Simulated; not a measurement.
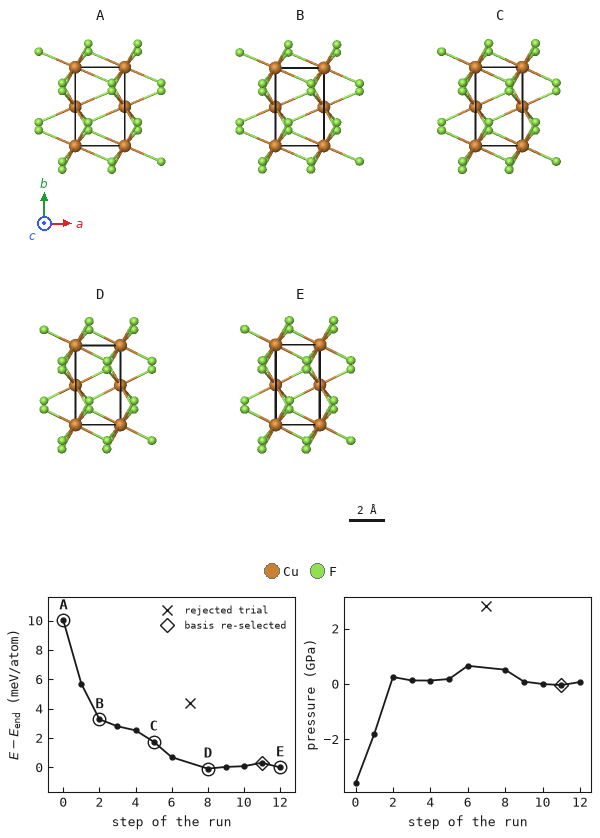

Frames of a relaxation of solid CuF2 (set up in P2_1/c), marked on the history of the run. A ball-and-stick model of the cell of the calculation, seen along the c axis.

Case: relaxed again under DFT PBEsol, scalar-relativistic, plane waves, PAW.

All numbers below come from an electronic-structure code, DFT PBEsol, scalar-relativistic, plane waves, PAW.

The input:
```yaml
crystal:
  lattice:
    - [3.3351924437, 0.0, 0.0282330002]
    - [0.0, 4.5692670086, 0.0]
    - [-2.760852326, 0.0, 4.611002079]
  atoms:
    - { symbol: Cu, position: [0.0, 0.0, 0.0], spin: 0.8 }
    - { symbol: Cu, position: [0.0, 0.5, 0.5], spin: 0.8 }
    - { symbol: F, position: [0.263077033, 0.3006634647, 0.2937017282], spin: 0.14 }
    - { symbol: F, position: [0.736922967, 0.8006634647, 0.2062982718], spin: 0.14 }
    - { symbol: F, position: [0.736922967, 0.6993365353, 0.7062982718], spin: 0.14 }
    - { symbol: F, position: [0.263077033, 0.1993365353, 0.7937017282], spin: 0.14 }
basis:
  ecutwfc: 420
kpoints:
  mp_grid: { grid: [12, 8, 8] }
hamiltonian:
  xc: pbesol
scf:
  occupations: { method: gaussian, width: 0.1 }
output:
  forces: true
  stress: true
  eigenvalues: true
  populations: true
magnetization:
  spin_polarized: true
relax:
  adjacent_minimum: "off"
  f_tol: 0.005
  max_steps: 50
  cell: { stress_tol: 0.05 }
```

Command:
```bash
dft run input.yaml --threads 2 --pin off --max-ram 5120MiB --backend cpu --events-out ev --progress --plain --runs-dir out
```

Question: Describe the path.

Answer: The run was cut off at its time limit before the relaxation converged, so the last structure is only a point on the way. The largest moves relative to the cell, 0.11 Å, are those of F3, F4, F5 and F6. F3 goes roughly along [3 0 1]. Cu stays in place. The drawn cell changes as follows: a 3.335 → 3.098 Å (−7.1 %), b 4.569 → 4.651 Å (+1.8 %), c 5.374 → 5.579 Å (+3.8 %), β 120.4° → 123.5°; the volume changes by −5.0 %. Near-neighbour distances that change, for instance: Cu1–F4 2.311 → 2.018 Å, Cu1–F3 1.935 → 2.003 Å, Cu1–F4 (another image) 1.953 → 2.010 Å. Bond angles that change, for instance: Cu1–F3–Cu2 127.1° → 129.8°, F3–Cu1–F6 92.5° → 90.1°, F3–Cu1–F4 87.5° → 89.9°. The space group stays P2_1/c (No. 14). Over 10 accepted moves (12 points after the start) the energy falls by 10.0 meV per atom. Largest force component: 0.07 eV/Å at the start, 0.00051 eV/Å at the end. The pressure goes from −3.60 to 0.07 GPa. The line search rejected the trial step at point 7 of the run, counted from 0. The SCF was repeated once at an unchanged geometry on a basis and grid sized afresh for the cell, which shifted the energy by 0.2 meV per atom at most. Energy changes below include the shifts from bases selected anew. From step 0 to 2: volume −3.6 %, energy −6.7 meV per atom. From step 2 to 5: F atoms move most (0.03 Å), volume −1.1 %, energy −1.5 meV per atom. From step 5 to 8: F atoms move most (0.06 Å), volume −1.0 %, energy −1.8 meV per atom. From step 8 to 12: volume +0.5 %, energy +0.1 meV per atom.

```
step  E − E(0), meV/atom  largest force component, eV/Å  pressure, GPa  volume, Å³/atom                      note
   0                0.00                         0.0701          -3.60           11.771                          
   1               -4.32                         0.0269          -1.81           11.570                          
   2               -6.73                         0.0219           0.25           11.349                          
   3               -7.21                         0.0180           0.13           11.303                          
   4               -7.49                         0.0110           0.12           11.288                          
   5               -8.26                         0.0139           0.18           11.228                          
   6               -9.31                         0.0410           0.65           11.131                          
   7               -5.63                         0.0590           2.83           10.990                  rejected
   8              -10.09                         0.0057           0.51           11.120                          
   9               -9.98                         0.0003           0.08           11.161                          
  10               -9.93                         0.0003           0.00           11.172                          
  11               -9.69                         0.0003          -0.04           11.172  same geometry, new basis
  12              -10.01                         0.0005           0.07           11.177
```

Cost: the PBEsol cell relaxation behind this (6 atoms in its input) was stopped at its time limit after 11 min of wall time on 2 threads of Arm Neoverse V1, with a peak memory of 1.1 GiB. The host was shared, so the time is rough. The program was a development build.
